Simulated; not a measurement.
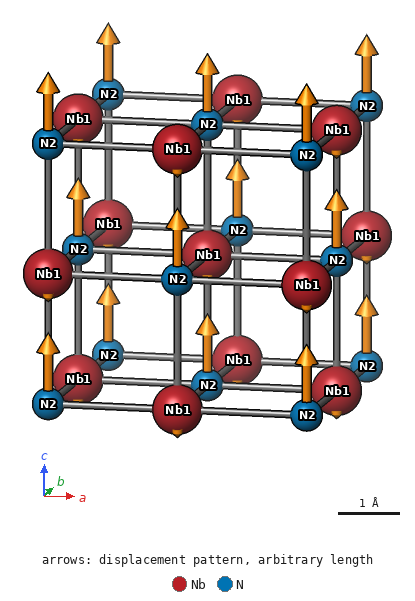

The lowest optical mode of crystalline NbN relaxed at −3 GPa, space group Fm-3m (No. 225), at the zone centre. Displacements are drawn as orange arrows; their common scale and sign are arbitrary. The picture is a ball-and-stick view of the conventional cell (4 times the calculation's cell), seen slightly off an axis. Lengths and directions refer to the drawn axes.

Method: DFT PBEsol, scalar-relativistic, plane waves, PAW. Set-up: plane-wave cutoff 420 eV; k-point mesh 16 × 16 × 16; occupations fermi dirac; smearing width 0.15 eV; target pressure -3 GPa; no spin polarisation.

The frequencies depend somewhat on the k-mesh and the smearing.

Is this crystal at a minimum with respect to the drawn distortion?

Yes: this softest mode has a real frequency, and so have all others here. That speaks for this wave vector alone: the rest of the zone wasn't checked in this run. This is the T₁u mode (triply degenerate; one member of the set is drawn) at 394 cm⁻¹, the only optical level, infrared-active by symmetry. The N sublattice moves against the Nb sublattice, along c; it stretches the shortest N–Nb bonds (2.20 Å); the kinetic energy is shared as N 87 %, Nb 13 %. The crystal is a metal, so free carriers screen the infrared response.

Timing: the PBEsol phonon run behind this took 35 s of wall time on one thread of Arm Neoverse V1, with a peak memory of 0.59 GiB. The command was `dft run input.yaml --threads 1 --pin off --max-ram 3072MiB --backend cpu --events-out ev --progress --plain --runs-dir out`. The host was shared, and the program was a development build.
